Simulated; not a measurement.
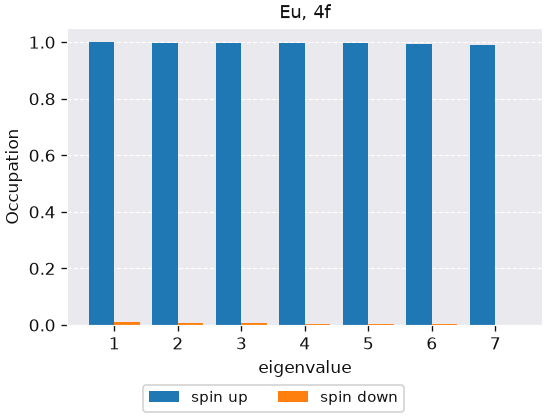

Eigenvalues of the local occupation matrix of the f shell (Löwdin-orthogonalised atomic projectors). System: CsEuCl3 (amorphous cell), 15 atoms in the cell. Computed with an electronic-structure code: DFT PBE, scalar-relativistic, plane waves, PAW, spin-polarised, one k point, Γ, 420 eV cutoff.

Counting eigenvalues over 0.6 as filled, Eu has 7 filled f states (f⁷), 7 up and 0 down; the eigenvalues sum to 7.0.

The run may have settled in a state above the lowest, so this need not be the ground state. The k mesh is coarse for this system. Spin-orbit coupling is left out, which matters for Eu. Open shells can settle in several states, and this one need not be the lowest.

Run time: the PBE cell relaxation behind this (15 atoms in its input) took 48 s on 8 threads of Arm Neoverse V1, with a peak memory of 0.89 GiB. The host was shared with other jobs. The program was a development build.
